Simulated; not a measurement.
System: CdTe, space group F-43m (No. 216), 2 atoms in the cell.

```cif
data_structure
_symmetry_space_group_name_H-M 'P 1'
_symmetry_Int_Tables_number 1
_cell_length_a 4.5887
_cell_length_b 4.5887
_cell_length_c 4.5887
_cell_angle_alpha 60.000
_cell_angle_beta 60.000
_cell_angle_gamma 60.000
_cell_volume 68.32
loop_
_atom_site_label
_atom_site_type_symbol
_atom_site_fract_x
_atom_site_fract_y
_atom_site_fract_z
_atom_site_occupancy
Cd1 Cd 0.00000 0.00000 0.00000 1
Te1 Te 0.75000 0.75000 0.75000 1
```

Method: DFT PBEsol, scalar-relativistic, plane waves, PAW, no spin polarisation, 8×8×8 k mesh, 420 eV cutoff, Gaussian smearing of 0.01 eV.

What does the optical spectrum look like?

The smallest direct gap is 0.65 eV; Im ε reaches a twentieth of its peak at about 0.8 eV. The most prominent peaks of Im ε lie at 2.6 eV (10), 4.4 eV (22) and 5.7 eV (11). All three diagonal components agree, so the response is isotropic. It absorbs visible light at this level: direct transitions start below the visible range, in the infrared (semilocal gaps are too small, so the true onset lies higher).

Independent particles: no excitons or local fields. Spin-orbit coupling is left out, which matters for Te.

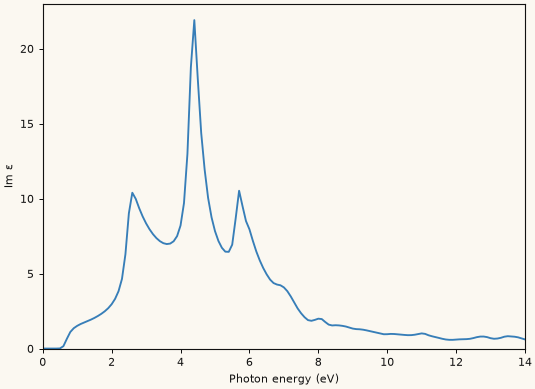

Imaginary part of the dielectric function from interband transitions, 12×12×12 mesh, 0.1 eV broadening.

Timing: the run behind this (2 atoms in its input, 3 SCF iterations) needed 18 s of wall time on one thread of AMD EPYC 9R45 (Zen 5), with a peak memory of 0.91 GiB. Launch command: `dft run input.yaml --threads 1 --pin off --max-ram 3072MiB --backend cpu --events-out ev --progress --plain --runs-dir out`. The host was shared, and the program was a development build.
